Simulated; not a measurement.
Geometry relaxation, with input and output: Mg8NO8 (part 4 of 4)

The same run, continued: Mg8NO8 (defect cell, 17 atoms in the cell); DFT PBE, scalar-relativistic, plane waves, PAW, PAW set soft_1, spin-polarised; cutoff 420 eV, 2×2×2 k-mesh, Fermi–Dirac smearing of 0.02 eV, collinear spins. The structure derives from an entry of the Crystallography Open Database. It belongs to a series of runs on one base structure; here: end point B relaxed.

Geometry of the input (Å; fractional positions):
```
0.0000  3.8220  3.8220
3.8220  0.0000  3.8220
3.8220  3.8220  0.0000
Mg 0.0000  0.0000  0.0000
O  0.2500  0.2500  0.2500
Mg 0.0000  0.0000  0.5000
O  0.2500  0.2500  0.7500
Mg 0.0000  0.5000  0.0000
O  0.2500  0.7500  0.2500
Mg 0.0000  0.5000  0.5000
O  0.2500  0.7500  0.7500
Mg 0.5000  0.0000  0.0000
O  0.7500  0.2500  0.2500
Mg 0.5000  0.0000  0.5000
O  0.7500  0.2500  0.7500
Mg 0.5000  0.5000  0.0000
O  0.7500  0.7500  0.2500
Mg 0.5000  0.5000  0.5000
O  0.7500  0.7500  0.7500
N  1.1246  0.6288  0.6358
```

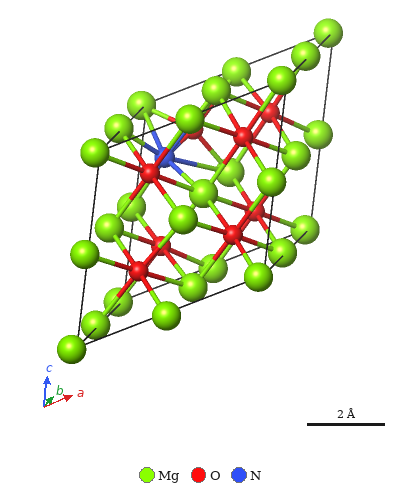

Figure 1. The geometry at step 17 of the log (ball-and-stick view of the cell of the calculation, seen slightly off an axis).

Trajectory as extended XYZ, continued:
```
17
Lattice="0.0000 3.8220 3.8220 3.8220 0.0000 3.8220 3.8220 3.8220 0.0000" Properties=species:S:1:pos:R:3:forces:R:3 step=11 energy=-20313.74401 accepted=F
Mg   -0.0382   -0.0897   -0.1193   -0.0615   0.0928   0.3476
O     1.8468    1.8436    1.8131    0.0628  -0.0168  -0.1726
Mg    1.8421    1.7792   -0.0713   -0.0283  -0.0241  -0.0625
O     3.8042    3.7254    1.8722   -0.2496   0.0907  -0.1283
Mg    1.8635   -0.0465    1.7343    0.0156  -0.1043  -0.2884
O     3.7736    1.8584    3.7068   -0.2359  -0.2364   0.0043
Mg    3.7795    1.8512    1.8234    0.0278  -0.0877  -0.0249
O     6.0609    4.2486    4.3994    0.8491   0.3721  -0.3511
Mg   -0.0987    1.8051    1.7949   -0.3170  -0.1496  -0.0837
O     1.8342    3.7534    3.7831    0.1449   0.2162   0.1006
Mg    1.7730    3.6663    2.0443    0.2399   0.2917   0.2858
O     3.7640    5.6575    3.7306   -0.1026  -0.0604   0.1132
Mg    1.8173    1.9298    3.6827    0.1482  -0.0183   0.4384
O     3.7676    3.7472    5.6330   -0.0130   0.0516  -0.1736
Mg    3.7173    3.7420    3.7400    0.1736   0.0309   0.1037
O     5.6499    5.7267    5.7109    0.0051   0.0706   0.1061
N     5.5404    7.3942    7.2877   -0.6591  -0.5190  -0.2147
17
Lattice="0.0000 3.8220 3.8220 3.8220 0.0000 3.8220 3.8220 3.8220 0.0000" Properties=species:S:1:pos:R:3:forces:R:3 step=12 energy=-20313.83878
Mg    0.0268   -0.1078   -0.1128    0.0354   0.0142   0.0015
O     1.8398    1.8418    1.8317    0.0030   0.0010   0.0041
Mg    1.8445    1.7690   -0.0646   -0.0278   0.0170   0.0087
O     3.7916    3.7234    1.8736   -0.0048  -0.0126  -0.0119
Mg    1.8516   -0.0589    1.7539   -0.0156   0.0126   0.0308
O     3.7831    1.8699    3.7185   -0.0039  -0.0136  -0.0223
Mg    3.7619    1.8474    1.8415    0.0079   0.0206   0.0257
O     6.1563    4.2613    4.2918   -0.1043  -0.0243   0.0792
Mg   -0.1073    1.8026    1.8004    0.0126  -0.0036  -0.0085
O     1.8510    3.7635    3.7672    0.0073   0.0022  -0.0089
Mg    1.8003    3.7081    1.9752    0.0157  -0.0052  -0.0300
O     3.7511    5.6570    3.7450   -0.0018   0.0047   0.0012
Mg    1.8041    1.9502    3.7069    0.0207   0.0024  -0.0144
O     3.7559    3.7486    5.6517   -0.0074   0.0028   0.0062
Mg    3.6881    3.7529    3.7542    0.0088  -0.0242  -0.0164
O     5.6372    5.7047    5.6999   -0.0021  -0.0168  -0.0139
N     5.4616    7.3587    7.3316    0.0562   0.0227  -0.0312
17
Lattice="0.0000 3.8220 3.8220 3.8220 0.0000 3.8220 3.8220 3.8220 0.0000" Properties=species:S:1:pos:R:3:forces:R:3 step=13 energy=-20313.81135 accepted=F
Mg   -0.0177   -0.0929   -0.1058   -0.0457  -0.1438   0.0015
O     1.8480    1.8499    1.8223   -0.0537  -0.0014  -0.0238
Mg    1.8389    1.7708   -0.0632    0.1114   0.0311  -0.0660
O     3.7922    3.7287    1.8646   -0.0035   0.0109   0.0788
Mg    1.8605   -0.0427    1.7301    0.0148  -0.0867  -0.0631
O     3.7689    1.8516    3.7145   -0.0107   0.0301   0.0634
Mg    3.7776    1.8538    1.8377   -0.0338  -0.0923  -0.1545
O     6.0760    4.2420    4.3482    0.4271   0.2424  -0.3330
Mg   -0.1022    1.8062    1.8010   -0.0592   0.0309   0.0985
O     1.8445    3.7599    3.7765    0.0170   0.0368   0.0454
Mg    1.7969    3.6947    2.0244   -0.0025   0.0569   0.1435
O     3.7592    5.6549    3.7440   -0.0033  -0.0101  -0.0497
Mg    1.8173    1.9401    3.7002   -0.1048   0.0574   0.0918
O     3.7687    3.7522    5.6406    0.0049  -0.0549  -0.0205
Mg    3.7120    3.7420    3.7459    0.0924   0.1085   0.0281
O     5.6494    5.7176    5.7049   -0.0019   0.0003   0.0463
N     5.5074    7.3635    7.2797   -0.3485  -0.2161   0.1134
17
Lattice="0.0000 3.8220 3.8220 3.8220 0.0000 3.8220 3.8220 3.8220 0.0000" Properties=species:S:1:pos:R:3:forces:R:3 step=14 energy=-20313.84054
Mg    0.0192   -0.1055   -0.1111   -0.0290   0.0292   0.0200
O     1.8407    1.8437    1.8301    0.0096  -0.0081  -0.0068
Mg    1.8435    1.7699   -0.0645   -0.0081  -0.0079   0.0158
O     3.7915    3.7236    1.8722    0.0000   0.0119  -0.0170
Mg    1.8527   -0.0559    1.7497   -0.0029   0.0075  -0.0231
O     3.7802    1.8661    3.7172   -0.0065  -0.0195   0.0153
Mg    3.7650    1.8486    1.8406   -0.0204  -0.0143  -0.0080
O     6.1405    4.2582    4.3026    0.0358   0.0338   0.0097
Mg   -0.1060    1.8038    1.8017   -0.0064  -0.0186  -0.0268
O     1.8503    3.7633    3.7688    0.0092   0.0082   0.0118
Mg    1.8006    3.7058    1.9844   -0.0007  -0.0064   0.0269
O     3.7528    5.6570    3.7442   -0.0043  -0.0162   0.0168
Mg    1.8065    1.9490    3.7058    0.0138   0.0186  -0.0102
O     3.7582    3.7486    5.6500    0.0015   0.0144  -0.0130
Mg    3.6933    3.7509    3.7523   -0.0140  -0.0028   0.0077
O     5.6390    5.7064    5.7008    0.0110   0.0050   0.0012
N     5.4694    7.3591    7.3210    0.0113  -0.0346  -0.0203
17
Lattice="0.0000 3.8220 3.8220 3.8220 0.0000 3.8220 3.8220 3.8220 0.0000" Properties=species:S:1:pos:R:3:forces:R:3 step=15 energy=-20313.84018 accepted=F
Mg    0.0126   -0.1025   -0.1094    0.0454  -0.0665  -0.0388
O     1.8417    1.8438    1.8284   -0.0133   0.0236   0.0233
Mg    1.8429    1.7695   -0.0631   -0.0012   0.0340  -0.0346
O     3.7918    3.7244    1.8706    0.0033  -0.0299   0.0333
Mg    1.8535   -0.0540    1.7455   -0.0111  -0.0271   0.0643
O     3.7784    1.8632    3.7176    0.0216   0.0359  -0.0352
Mg    3.7650    1.8478    1.8390    0.0360   0.0190   0.0103
O     6.1332    4.2578    4.3087   -0.0556   0.0457   0.0522
Mg   -0.1058    1.8030    1.8003   -0.0118   0.0174   0.0393
O     1.8497    3.7639    3.7710   -0.0214  -0.0170  -0.0345
Mg    1.8003    3.7041    1.9918    0.0086   0.0355  -0.0727
O     3.7531    5.6555    3.7449    0.0295   0.0267  -0.0288
Mg    1.8085    1.9494    3.7042   -0.0347  -0.0172   0.0205
O     3.7594    3.7495    5.6477    0.0252  -0.0252   0.0256
Mg    3.6957    3.7496    3.7518    0.0670  -0.0048  -0.0237
O     5.6409    5.7082    5.7017   -0.0235  -0.0032   0.0130
N     5.4764    7.3591    7.3152   -0.0640  -0.0470  -0.0135
17
Lattice="0.0000 3.8220 3.8220 3.8220 0.0000 3.8220 3.8220 3.8220 0.0000" Properties=species:S:1:pos:R:3:forces:R:3 step=16 energy=-20313.84078
Mg    0.0162   -0.1042   -0.1104   -0.0056  -0.0123  -0.0023
O     1.8410    1.8439    1.8296   -0.0002  -0.0041  -0.0005
Mg    1.8431    1.7699   -0.0638    0.0100  -0.0120   0.0053
O     3.7917    3.7236    1.8715   -0.0048  -0.0007  -0.0011
Mg    1.8528   -0.0554    1.7483    0.0072   0.0087  -0.0041
O     3.7797    1.8649    3.7170   -0.0039  -0.0011   0.0004
Mg    3.7649    1.8480    1.8398   -0.0029  -0.0003  -0.0033
O     6.1369    4.2588    4.3054   -0.0070   0.0303  -0.0078
Mg   -0.1064    1.8030    1.8008   -0.0006   0.0032   0.0066
O     1.8501    3.7636    3.7695    0.0061   0.0042   0.0050
Mg    1.8004    3.7055    1.9873    0.0070  -0.0035   0.0024
O     3.7534    5.6563    3.7444   -0.0059  -0.0006  -0.0049
Mg    1.8071    1.9497    3.7050    0.0015   0.0007   0.0019
O     3.7594    3.7489    5.6490   -0.0120  -0.0052  -0.0002
Mg    3.6951    3.7500    3.7518   -0.0112   0.0072   0.0015
O     5.6395    5.7075    5.7017    0.0053  -0.0044  -0.0022
N     5.4725    7.3585    7.3188    0.0170  -0.0101   0.0033
17
Lattice="0.0000 3.8220 3.8220 3.8220 0.0000 3.8220 3.8220 3.8220 0.0000" Properties=species:S:1:pos:R:3:forces:R:3 step=17 energy=-20313.84055 accepted=F
Mg    0.0048   -0.1057   -0.1086   -0.0536  -0.0003  -0.0053
O     1.8414    1.8427    1.8316    0.0077  -0.0069   0.0016
Mg    1.8446    1.7630   -0.0594    0.0342   0.0019  -0.0307
O     3.7894    3.7207    1.8668   -0.0281   0.0128   0.0078
Mg    1.8504   -0.0524    1.7502    0.0394  -0.0342  -0.0210
O     3.7820    1.8627    3.7159   -0.0247   0.0077   0.0036
Mg    3.7670    1.8451    1.8391    0.0061  -0.0192  -0.0144
O     6.1209    4.2780    4.3066    0.0424  -0.0550  -0.1041
Mg   -0.1069    1.8018    1.7989   -0.0179   0.0264   0.0362
O     1.8483    3.7657    3.7699    0.0169   0.0074   0.0054
Mg    1.8023    3.7046    1.9866   -0.0110  -0.0121   0.0175
O     3.7571    5.6511    3.7435   -0.0119   0.0063  -0.0094
Mg    1.8067    1.9626    3.7016   -0.0095   0.0182   0.0162
O     3.7606    3.7472    5.6468   -0.0139  -0.0070   0.0071
Mg    3.7022    3.7467    3.7475   -0.0054   0.0306   0.0326
O     5.6404    5.7118    5.7067    0.0172  -0.0079  -0.0031
N     5.4862    7.3468    7.3219    0.0121   0.0313   0.0601
17
Lattice="0.0000 3.8220 3.8220 3.8220 0.0000 3.8220 3.8220 3.8220 0.0000" Properties=species:S:1:pos:R:3:forces:R:3 step=18 energy=-20313.84115
Mg    0.0106   -0.1054   -0.1099    0.0265  -0.0005   0.0052
O     1.8416    1.8426    1.8311   -0.0137  -0.0027  -0.0052
Mg    1.8447    1.7659   -0.0621   -0.0170  -0.0046   0.0046
O     3.7895    3.7222    1.8694    0.0190  -0.0011   0.0044
Mg    1.8522   -0.0548    1.7499   -0.0237  -0.0007  -0.0051
O     3.7806    1.8646    3.7165    0.0194   0.0063   0.0069
Mg    3.7658    1.8461    1.8395    0.0093   0.0069   0.0011
O     6.1311    4.2694    4.3037   -0.0320   0.0035  -0.0191
Mg   -0.1072    1.8029    1.8006    0.0216  -0.0060  -0.0059
O     1.8498    3.7650    3.7695   -0.0252   0.0013  -0.0028
Mg    1.8016    3.7051    1.9853   -0.0052  -0.0078  -0.0051
O     3.7546    5.6541    3.7438    0.0182  -0.0017   0.0056
Mg    1.8067    1.9572    3.7035   -0.0090  -0.0023   0.0055
O     3.7588    3.7477    5.6486    0.0212   0.0023  -0.0042
Mg    3.6978    3.7491    3.7504    0.0234   0.0020  -0.0023
O     5.6405    5.7088    5.7038   -0.0204   0.0019   0.0010
N     5.4788    7.3518    7.3219   -0.0123   0.0032   0.0155
17
Lattice="0.0000 3.8220 3.8220 3.8220 0.0000 3.8220 3.8220 3.8220 0.0000" Properties=species:S:1:pos:R:3:forces:R:3 step=19 energy=-20313.84115
Mg    0.0073   -0.1066   -0.1091   -0.0271   0.0127   0.0055
O     1.8409    1.8408    1.8323    0.0239   0.0043   0.0148
Mg    1.8451    1.7618   -0.0601    0.0243   0.0184  -0.0176
O     3.7885    3.7211    1.8674   -0.0245  -0.0013   0.0066
Mg    1.8498   -0.0544    1.7516    0.0202  -0.0209   0.0228
O     3.7831    1.8649    3.7170   -0.0226   0.0031  -0.0058
Mg    3.7670    1.8448    1.8398   -0.0219   0.0011   0.0065
O     6.1261    4.2800    4.3002    0.0051  -0.0399  -0.0306
Mg   -0.1064    1.8023    1.7999   -0.0271   0.0036   0.0121
O     1.8481    3.7663    3.7691    0.0317  -0.0052  -0.0196
Mg    1.8022    3.7044    1.9818    0.0243  -0.0033  -0.0083
O     3.7571    5.6517    3.7441   -0.0232   0.0064  -0.0079
Mg    1.8055    1.9645    3.7025    0.0149   0.0113  -0.0032
O     3.7597    3.7471    5.6481   -0.0236  -0.0016   0.0108
Mg    3.7010    3.7487    3.7492   -0.0355   0.0042  -0.0025
O     5.6396    5.7098    5.7055    0.0313   0.0028   0.0102
N     5.4828    7.3452    7.3265    0.0297   0.0045   0.0062
17
Lattice="0.0000 3.8220 3.8220 3.8220 0.0000 3.8220 3.8220 3.8220 0.0000" Properties=species:S:1:pos:R:3:forces:R:3 step=20 energy=-20313.83845 accepted=F
Mg    0.0091   -0.0990   -0.1030    0.0995  -0.0877  -0.0734
O     1.8436    1.8361    1.8358   -0.0431  -0.0003  -0.0087
Mg    1.8497    1.7584   -0.0595   -0.0473  -0.0456  -0.0089
O     3.7834    3.7219    1.8666    0.0226   0.0058  -0.0264
Mg    1.8494   -0.0590    1.7551   -0.0328  -0.0030  -0.0331
O     3.7834    1.8684    3.7204    0.0004  -0.0235   0.0164
Mg    3.7651    1.8437    1.8420    0.0888   0.0242   0.0232
O     6.1194    4.2808    4.2828    0.2072   0.1664   0.0907
Mg   -0.1060    1.8039    1.8031    0.0536   0.0282   0.0104
O     1.8507    3.7678    3.7649   -0.0685  -0.0159   0.0149
Mg    1.8092    3.7034    1.9686   -0.1209  -0.0441   0.2217
O     3.7583    5.6564    3.7453    0.0300  -0.0092   0.0152
Mg    1.8095    1.9697    3.7045   -0.0983   0.1623  -0.0471
O     3.7587    3.7475    5.6531    0.0176  -0.0041  -0.0119
Mg    3.6965    3.7546    3.7518    0.0653  -0.0443  -0.0286
O     5.6424    5.7041    5.7040   -0.0410   0.0330   0.0093
N     5.4750    7.3337    7.3304   -0.1331  -0.1423  -0.1637
17
Lattice="0.0000 3.8220 3.8220 3.8220 0.0000 3.8220 3.8220 3.8220 0.0000" Properties=species:S:1:pos:R:3:forces:R:3 step=21 energy=-20313.84137
Mg    0.0092   -0.1061   -0.1082   -0.0004   0.0049  -0.0002
O     1.8416    1.8389    1.8343    0.0048  -0.0001   0.0040
Mg    1.8469    1.7598   -0.0599    0.0003   0.0035   0.0023
O     3.7864    3.7210    1.8669   -0.0036   0.0006  -0.0026
Mg    1.8489   -0.0564    1.7543    0.0023  -0.0010   0.0028
O     3.7839    1.8666    3.7183   -0.0032  -0.0009  -0.0009
Mg    3.7666    1.8445    1.8415   -0.0057  -0.0016   0.0026
O     6.1276    4.2833    4.2916   -0.0093  -0.0045   0.0041
Mg   -0.1063    1.8027    1.8009   -0.0034   0.0012   0.0008
O     1.8488    3.7671    3.7673    0.0071  -0.0003  -0.0026
Mg    1.8040    3.7045    1.9754    0.0006  -0.0024  -0.0003
O     3.7571    5.6524    3.7449   -0.0046  -0.0001  -0.0013
Mg    1.8053    1.9686    3.7031    0.0016   0.0054  -0.0052
O     3.7584    3.7471    5.6498   -0.0043   0.0003   0.0031
Mg    3.6989    3.7503    3.7496   -0.0042  -0.0033  -0.0022
O     5.6404    5.7080    5.7054    0.0074  -0.0006  -0.0002
N     5.4796    7.3401    7.3307    0.0147  -0.0012  -0.0041
17
Lattice="0.0000 3.8220 3.8220 3.8220 0.0000 3.8220 3.8220 3.8220 0.0000" Properties=species:S:1:pos:R:3:forces:R:3 step=22 energy=-20313.84139
Mg    0.0076   -0.1059   -0.1079    0.0011   0.0022   0.0017
O     1.8418    1.8386    1.8348   -0.0023  -0.0061  -0.0057
Mg    1.8472    1.7591   -0.0594    0.0010  -0.0078   0.0021
O     3.7858    3.7207    1.8663    0.0010   0.0032  -0.0016
Mg    1.8488   -0.0564    1.7545   -0.0002  -0.0008  -0.0099
O     3.7840    1.8665    3.7182   -0.0011  -0.0024   0.0049
Mg    3.7667    1.8440    1.8415    0.0053  -0.0007  -0.0044
O     6.1251    4.2854    4.2916   -0.0016   0.0018  -0.0055
Mg   -0.1065    1.8027    1.8009    0.0008  -0.0006   0.0016
O     1.8488    3.7675    3.7672    0.0010   0.0058   0.0077
Mg    1.8043    3.7040    1.9753   -0.0025   0.0052  -0.0015
O     3.7575    5.6520    3.7447    0.0008  -0.0030   0.0029
Mg    1.8053    1.9706    3.7025   -0.0012  -0.0064   0.0088
O     3.7585    3.7469    5.6498   -0.0006   0.0010  -0.0052
Mg    3.6999    3.7499    3.7490    0.0034   0.0047   0.0030
O     5.6408    5.7085    5.7060   -0.0024  -0.0027  -0.0028
N     5.4817    7.3383    7.3308   -0.0025   0.0069   0.0039
```

Results in brief:

```tsv
quantity	value
outcome	converged
electrons treated	133
free energy	−20313.8414 eV
Fermi energy	16.241 eV
net moment of the cell	0.25 μB
integrated absolute moment	0.29 μB
final volume	111.66 Å³
largest force (length of the vector) at the end	0.011 eV/Å
wall time	2.5 min (CPU time 4.9 min)
peak memory	0.82 GiB
```

Remarks:

The electronic state found may not be the lowest one. Notes on the run: a screening estimate came out negative during mixing; some starting moments were not kept. The k-point mesh is coarse for a cell of this size, so the results may not be converged.

Hardware used: 2 threads of AMD EPYC 7R13 (Zen 3). The host was shared with other jobs. The program was a development build.
